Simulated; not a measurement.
# BaTiO₃: band-structure calculation (part 1 of 2)

The run: band-structure calculation of BaTiO₃ (Amm2, 5 atoms in the cell). Method and program: DFT, HSE06, plane waves, PAW, no spin polarisation (unnamed code).

The structure derives from a Materials Project entry. The geometry comes from this level: r2SCAN. Figures and captions count atoms from 1; the log counts them from 0 in places.

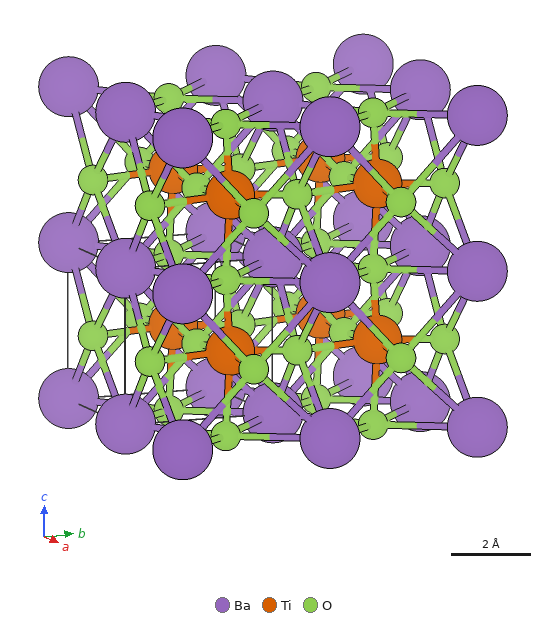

The structure as given in the input (ball-and-stick view of the cell of the calculation, repeated 2 × 2 × 2, seen slightly off an axis).

Input file:
```yaml
crystal:
  lattice:
    - [3.9631984557, 0.0, 0.0]
    - [0.0, 2.8578841634, 2.8741958914]
    - [0.0, -2.8578841634, 2.8741958914]
  atoms:
    - { symbol: Ba, position: [0.0, 0.0049647928, 0.0049647928] }
    - { symbol: Ti, position: [0.5, 0.5205652015, 0.5205652015] }
    - { symbol: O, position: [0.5, 0.976760002, 0.4907771772] }
    - { symbol: O, position: [0.5, 0.4907771772, 0.976760002] }
    - { symbol: O, position: [0.0, 0.4868328265, 0.4868328265] }
kpoints:
  mp_grid: { grid: [4, 4, 4] }
  band_path:
    path:
      - [0.0, 0.0, 0.0]
      - [0.0, 0.5, 0.5]
      - [0.0, 0.5028295638, 0.4971704362]
      - [0.0, 0.4971704362, -0.4971704362]
      - [0.5, 0.0, 0.0]
      - [0.5, 0.4971704362, -0.4971704362]
      - [0.5, 0.5028295638, 0.4971704362]
      - [0.5, 0.5, 0.5]
      - [0.0, 0.5, 0.0]
    npoints: 1
hamiltonian:
  xc: hse06
scf:
  occupations: { method: fixed }
  n_extra_bands: 5
output:
  forces: true
  stress: true
  eigenvalues: true
  write_density: true
  write_potential: true
  elf: true
  volumetric_format: npy
```

Machine: 4 threads of Arm Neoverse V1, 24 GiB of memory available, shared host.

Launched with:
```bash
dft run input.yaml --threads 4 --pin off --max-ram 6451MiB --backend cpu --events-out ev --progress --plain --runs-dir out
```

Log:
```
Warning: output.stress: scf.convergence.dr2_threshold = 1e-7 eV (the SCF's general default) is looser than the 5e-10 eV advised for a printed stress (1e-10 eV for each atom of the cell: 5). What an SCF threshold leaves in a stress goes as its square root, and in the free energy as the threshold itself, and one threshold admits the most on a small cell: of the crystals measured, under no hybrid functional and no lock of the moments, on runs that ended without the residual-converged pass, on stresses that held no estimate of that error, the worst erred by over 100 MPa in a component at 1e-7 eV an atom and by under 5 at 1e-10. Set scf.convergence.dr2_threshold to 5e-10 eV or tighter. The threshold is an SCF's pass mark: one that does not reach it within its budget of iterations ends unconverged, or closes short of it on a stop that the run arms, and scf.convergence.dr2_threshold's page says what that costs each kind of run
Warning: output.stress: scf.exx.energy_threshold = 1e-6 eV is looser than the 5e-8 eV advised for a stress under a hybrid functional (1e-8 eV for each atom of the cell: 5). Every SCF of the exchange loop can meet its threshold on dr2 while the loop round them stops early: no threshold on dr2 bounds what that leaves in the stress. Set scf.exx.energy_threshold to 5e-8 eV or tighter. The threshold is the loop's pass mark: a loop that does not reach it within its budget of cycles ends unconverged, and scf.exx.energy_threshold's page has the law
scf.n_extra_bands = 5 over 20 filled bands (N_el = 40.0): the run solves 25 bands
Engine: dft, aarch64-unknown-linux-gnu
Pseudopotentials: kind: paw
Pseudopotential: Ba, paw, valence charge 10, recommended cutoff 420 eV (normal), Ba.paw
Pseudopotential: Ti, paw, valence charge 12, recommended cutoff 420 eV (normal), Ti.paw
Pseudopotential: O, paw, valence charge 6, recommended cutoff 420 eV (normal), O.paw
Functional definition: HSE06
  parameter a = 0.25
  parameter omega = 0.11/bohr
  exchange = pbe_x - a*pbe_x_sr(omega) + a*exact_x_sr(omega)
  correlation = pbe_c
davidson cushion auto → on  (no smearing: the cushion is to keep the highest requested band from converging to the state above it; pin scf.eigensolver.cushion to override)
Crystal: 5 atoms, lattice volume = 65.108 Å³
Basis set: ecut = 420 eV, 1293 PW (Γ), exchange–correlation on 54×60×60 points (8 copies of the dense FFT grid, shifted against one another)
Bands: 25, of which v1, the nominal top of the filled ones, is band 20 counted from 1 (19 counted from 0)
Symmetry: 4 space group operations
Space group: Amm2 (ITA 38), of the structure as read, at distance tolerance 4.0e-5 Å
k-points: 21 of 64 (time reversal used)
Non-local potential: Ba, projectors of the file, l = 0: 3, l = 1: 2, l = 2: 2, l = 3: 2
Non-local potential: Ti, projectors of the file, l = 0: 3, l = 1: 2, l = 2: 3, l = 3: 1
Non-local potential: O, projectors of the file, l = 0: 2, l = 1: 2, l = 2: 1
PAW form: soft (Blöchl's): semilocal exchange-correlation on the pseudo side does not see the compensation charge
PAW frozen core: Ba, regenerated for the run's functional, and the local potential with it (the file was generated under x = pbe(κ = 0.804, μ = 0.2195149727645171), c = pbe(β = 0.06672455060314922))
PAW frozen core: Ti, regenerated for the run's functional, and the local potential with it (the file was generated under x = pbe(κ = 0.804, μ = 0.2195149727645171), c = pbe(β = 0.06672455060314922))
PAW frozen core: O, regenerated for the run's functional, and the local potential with it (the file was generated under x = pbe(κ = 0.804, μ = 0.2195149727645171), c = pbe(β = 0.06672455060314922))
PAW one-centre angular grid: Ba, 194 points (default); XC on 64 Gauss nodes
PAW one-centre angular grid: Ti, 590 points (default); XC on 64 Gauss nodes
PAW one-centre angular grid: O, 110 points (default); XC on 96 Gauss nodes
Initial density: superposition of atomic densities (neutral atoms: chi_scale 0, normalization atom), corrected by the library's trained network
Initial wavefunctions: pseudopotential atomic-orbital guess
Functional: x = pbe(κ = 0.804, μ = 0.2195149727645171), c = pbe(β = 0.06672455060314922), warm-up for x = pbe(κ = 0.804, μ = 0.2195149727645171) + 0.25 (exact − pbe) at short range (hse, ω = 0.20786987370883472 Å⁻¹), c = pbe(β = 0.06672455060314922); HSE06 as pw.x's `hse` composes it (authors' and Libxc's form: `xc: wpbeh`)
SCF iter   1: F=—  HF=-10159.611447 eV  |F-HF|=—  |Δ(HF+E_count)|=         —  Δρ=1.50e-3  dr2=8.84e-4  ethr=1.77e-3  ⟨swp⟩=7.6  Hψ=2634  notcnv=0
preconditioner: auto → none  [insulator: Δε(μ)=2.280 eV  Ē_g=12.098 eV  n_scr=18 (ndim 8)  ℏωp=26.0 eV  f_vac=0.000]
SCF iter   2: F=-10159.616170 eV  HF=-10159.616348 eV  |F-HF|=1.78e-4  |Δ(HF+E_count)|=   4.90e-3  Δρ=8.76e-4  dr2=4.36e-4  ethr=2.21e-6  ⟨swp⟩=7.3  Hψ=2662  notcnv=0  defer=3
SCF 1 stopped early in 2 iterations: F = -10159.616170 eV  dr2 = 4.36e-4
  greatest PAW one-centre occupation: 0.999 electrons in one spin orbital (limit 2), on the Ti atom at site 1 (counted from 0), in its partial waves of l = 0
Initial density: handed on by an earlier stage of this run
Initial wavefunctions: those handed on with the density
Functional: x = pbe(κ = 0.804, μ = 0.2195149727645171) + 0.25 (exact − pbe) at short range (hse, ω = 0.20786987370883472 Å⁻¹), c = pbe(β = 0.06672455060314922); HSE06 as pw.x's `hse` composes it (authors' and Libxc's form: `xc: wpbeh`)
Exchange kernel: α = 0.2500, screened, ω = 0.2079 Å⁻¹, Wigner–Seitz truncation, v(0) = 1035.2958 eV·Å³, q-mesh 4×4×4, nearest image of the exchange supercell L = 15.85 Å, pair-density grid 20×20×20, without the augmentation charges, whose exchange is taken in its separable form by FFT convolution over the k-point mesh (sized by the pseudopotential files, 27×30×30 at the most), smooth part of the exact exchange by density-matrix convolution
Frozen-core exchange: fock
SCF iter   1: F=—  HF=-10163.678541 eV  |F-HF|=—  |Δ(HF+E_count)|=         —  Δρ=2.85e-2  dr2=8.09e-1  ethr=1.09e-5  ⟨swp⟩=8.8  Hψ=2872  notcnv=0
preconditioner: auto → none  [insulator: Δε(μ)=4.552 eV  Ē_g=14.992 eV  n_scr=18 (ndim 8)  ℏωp=26.0 eV  f_vac=0.000]
SCF iter   2: F=—  HF=-10163.647110 eV  |F-HF|=—  |Δ(HF+E_count)|=   3.14e-2  Δρ=3.47e-2  dr2=8.78e-1  ethr=1.09e-5  ⟨swp⟩=7.1  Hψ=2586  notcnv=0  defer=26
SCF iter   3: F=—  HF=-10163.479895 eV  |F-HF|=—  |Δ(HF+E_count)|=   1.67e-1  Δρ=4.27e-3  dr2=1.47e-2  ethr=1.09e-5  ⟨swp⟩=5.8  Hψ=2234  notcnv=0
SCF iter   4: F=—  HF=-10163.503065 eV  |F-HF|=—  |Δ(HF+E_count)|=   2.32e-2  Δρ=2.30e-3  dr2=4.54e-3  ethr=1.09e-5  ⟨swp⟩=3.7  Hψ=1615  notcnv=0
iter 5 solved again at ethr=4.62e-7 eV; its pass at ethr=9.92e-6 eV (dr2=1.85e-4 eV) is discarded
SCF iter   5: F=—  HF=-10163.502108 eV  |F-HF|=—  |Δ(HF+E_count)|=   9.57e-4  Δρ=8.44e-4  dr2=2.24e-4  ethr=4.62e-7  ⟨swp⟩=3.9  Hψ=2603  notcnv=0
SCF iter   6: F=—  HF=-10163.502500 eV  |F-HF|=—  |Δ(HF+E_count)|=   3.92e-4  Δρ=6.93e-4  dr2=2.48e-4  ethr=4.62e-7  ⟨swp⟩=4.0  Hψ=1684  notcnv=0
SCF iter   7: F=—  HF=-10163.502442 eV  |F-HF|=—  |Δ(HF+E_count)|=   5.87e-5  Δρ=1.74e-4  dr2=1.92e-5  ethr=4.62e-7  ⟨swp⟩=3.8  Hψ=1459  notcnv=0
SCF iter   8: F=-10163.502448 eV  HF=-10163.502437 eV  |F-HF|=1.02e-5  |Δ(HF+E_count)|=   4.04e-6  Δρ=4.09e-5  dr2=2.76e-6  ethr=4.24e-8  ⟨swp⟩=3.2  Hψ=1341  notcnv=0
SCF 2 stopped early in 8 iterations: F = -10163.502448 eV  dr2 = 2.76e-6
  Residual-converged pass: ⟨swp⟩=4.2  Hψ=1818  notcnv=0  max |occ|·‖R‖ = 6.3e-6 eV (tolerance 6.7e-6 eV)  dr2=2.73e-6  dr2_onsite=8.15e-8  max |Δocc| = 0.0e0
hybrid outer 1: dexx = +2.833e-2 eV, tail = 8.53e-5 eV
Exchange kernel: α = 0.2500, screened, ω = 0.2079 Å⁻¹, Wigner–Seitz truncation, v(0) = 1035.2958 eV·Å³, q-mesh 4×4×4, nearest image of the exchange supercell L = 15.85 Å, pair-density grid 20×20×20, without the augmentation charges, whose exchange is taken in its separable form by FFT convolution over the k-point mesh (sized by the pseudopotential files, 27×30×30 at the most), smooth part of the exact exchange by density-matrix convolution
Frozen-core exchange: fock
SCF iter   1: F=—  HF=-10163.501586 eV  |F-HF|=—  |Δ(HF+E_count)|=         —  Δρ=9.04e-5  dr2=2.67e-6  ethr=1.07e-6  ⟨swp⟩=3.0  Hψ=1253  notcnv=0
preconditioner: auto → none  [insulator: Δε(μ)=3.745 eV  Ē_g=14.229 eV  n_scr=18 (ndim 8)  ℏωp=26.0 eV  f_vac=0.000]
SCF iter   2: F=—  HF=-10163.501589 eV  |F-HF|=—  |Δ(HF+E_count)|=   3.31e-6  Δρ=5.08e-5  dr2=1.23e-6  ethr=5.86e-9  ⟨swp⟩=5.0  Hψ=2074  notcnv=0
SCF iter   3: F=—  HF=-10163.501589 eV  |F-HF|=—  |Δ(HF+E_count)|=   2.21e-7  Δρ=2.30e-5  dr2=1.29e-7  ethr=2.84e-9  ⟨swp⟩=3.1  Hψ=1283  notcnv=0
SCF iter   4: F=—  HF=-10163.501589 eV  |F-HF|=—  |Δ(HF+E_count)|=   1.62e-7  Δρ=9.76e-6  dr2=6.35e-8  ethr=2.86e-10  ⟨swp⟩=5.0  Hψ=1709  notcnv=0  defer=4
SCF iter   5: F=—  HF=-10163.501589 eV  |F-HF|=—  |Δ(HF+E_count)|=   1.65e-8  Δρ=1.17e-6  dr2=1.23e-9  ethr=1.54e-10  ⟨swp⟩=3.7  Hψ=1302  notcnv=0
SCF iter   6: F=-10163.501589 eV  HF=-10163.501589 eV  |F-HF|=2.09e-9  |Δ(HF+E_count)|=   5.60e-9  Δρ=1.67e-6  dr2=2.27e-9  ethr=1.00e-12  ⟨swp⟩=7.1  Hψ=2249  notcnv=0  reapply=1
SCF 3 converged in 6 iterations: F = -10163.501589 eV  dr2 = 2.27e-9
  Residual-converged pass: ⟨swp⟩=2.3  Hψ=1027  notcnv=0  max |occ|·‖R‖ = 6.9e-7 eV (tolerance 7.0e-7 eV)  dr2=2.27e-9  dr2_onsite=1.76e-10  max |Δocc| = 0.0e0
hybrid outer 2: dexx = +2.068e-6 eV, tail = 4.00e-8 eV, Δε = 3.78e-3 eV (about 9.15e-5 eV left of the loop's levels), ΔF = 1.68e-2 eV/Å (tail 2.15e-3)
Exchange kernel: α = 0.2500, screened, ω = 0.2079 Å⁻¹, Wigner–Seitz truncation, v(0) = 1035.2958 eV·Å³, q-mesh 4×4×4, nearest image of the exchange supercell L = 15.85 Å, pair-density grid 20×20×20, without the augmentation charges, whose exchange is taken in its separable form by FFT convolution over the k-point mesh (sized by the pseudopotential files, 27×30×30 at the most), smooth part of the exact exchange by density-matrix convolution
Frozen-core exchange: fock
SCF iter   1: F=—  HF=-10163.501589 eV  |F-HF|=—  |Δ(HF+E_count)|=         —  Δρ=2.68e-6  dr2=1.85e-9  ethr=5.00e-10  ⟨swp⟩=4.6  Hψ=1266  notcnv=0
preconditioner: auto → none  [insulator: Δε(μ)=3.744 eV  Ē_g=14.228 eV  n_scr=18 (ndim 8)  ℏωp=26.0 eV  f_vac=0.000]
SCF iter   2: F=-10163.501589 eV  HF=-10163.501589 eV  |F-HF|=4.09e-10  |Δ(HF+E_count)|=  1.02e-10  Δρ=1.07e-6  dr2=7.98e-10  ethr=3.76e-12  ⟨swp⟩=4.9  Hψ=1948  notcnv=0
SCF 4 converged in 2 iterations: F = -10163.501589 eV  dr2 = 7.98e-10
  Residual-converged pass: ⟨swp⟩=2.5  Hψ=1090  notcnv=0  max |occ|·‖R‖ = 8.9e-7 eV (tolerance 9.0e-7 eV)  dr2=8.00e-10  dr2_onsite=9.11e-11  max |Δocc| = 0.0e0
```

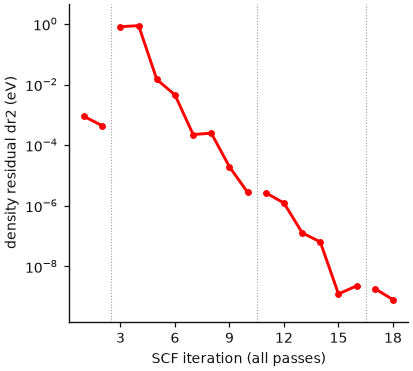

Convergence of the self-consistent field: density residual dr2 against the SCF iteration. The run starts with a semilocal functional; after that each stretch between dotted lines is one SCF of the hybrid functional between two exact rebuilds of the exchange operator by the outer loop. Early passes are stopped at a loose threshold. The passes take 2, 8, 6 and 2 iterations.

```
hybrid outer 3: dexx = +1.230e-9 eV, tail = 1.80e-9 eV, Δε = 7.82e-5 eV (about 2.00e-5 eV left of the loop's levels), ΔF = 1.62e-4 eV/Å (tail 3.55e-4)
the search or the solves at the SCF's close seem to have found levels that the self-consistency loop had missed (the run counts 1). By its estimate they hold under 1e-12 electrons; where the run keeps them, the occupations were computed again with them
NSCF: frozen V_eff on 9 k-points
hybrid SCF converged: 3 outer / 16 inner (+2 warm-up), last move |dexx| = 1.23e-9 eV, tail = 1.80e-9 eV
Stability not checked: this state was not tested for a lower state beside it, because the functional holds exact exchange (a hybrid, or Hartree-Fock), whose exchange loop this test does not read (fock_operator; see scf.lower_state_search)
Free energy (F): -10163.501589 eV
Frozen-core exchange: fock
Harris-Foulkes:  -10163.501589 eV  (|F-HF|=4.09e-10)
Internal energy: -10163.501589 eV  (E = F + TS)
E sigma→0 (E₀):  -10163.501589 eV
Fermi energy:    9.070236 eV
--- Per-component energies (eV) ---
  E_band       = -230.582092
  E_kinetic    = 972.728623
  E_local      = -2128.717663  (includes V_loc(G=0)·N_el)
  E_nonlocal   = 196.845713
  E_hartree    = 829.866671
  E_xc         = -395.280635
  E_vxc        = -436.312404  (∫ρ·V_xc dr)
  E_exx        = -117.046544  (= α·E_x^exact, valence–valence)
  E_paw        = -6727.291550  (= ΣΔE_a)
  E_vpaw       = -260.773674  (= ΣTr[D̂ρ^β])
  E_aug_tail   = 0.007341  (compensation charges beyond the density's cutoff)
  E_ewald      = -2794.213400
  E_core_change = -0.400145  (= ΣΔE_core)
  E_smearing   = -0.000000  (= −TS)
  E_closure    = -0.000000  (closes the sum)
  Σ components = -10163.501589   (vs F -10163.501589, Δ=-1.82e-12)
--- Forces (eV/Å), atoms counted from 1 ---
  atom   1  Ba    -0.00000000     0.00000000     0.02620996
  atom   2  Ti    -0.00000000     0.00000000     0.27704281
  atom   3  O     -0.00000000    -0.16433397    -0.15877130
  atom   4  O     -0.00000000     0.16433397    -0.15877130
  atom   5  O     -0.00000000     0.00000000     0.01434657
  max |Σ_I F_I| component: 5.67e-5 eV/Å
--- Stress (GPa, compression-positive) ---
       -2.024989       0.000000       0.000000
        0.000000      -2.206323      -0.000000
        0.000000      -0.000000      -1.921315
  P = ⅓ Tr σ = -2.0509 GPa (-20.509 kbar)
--- Band table (eV; the first three rows and the last of 21) ---
```

The HSE06 single point behind this (5 atoms in its input) needed 57 s of wall time on 4 threads of Arm Neoverse V1. The machine was shared with other jobs. The unnamed code was a development build.
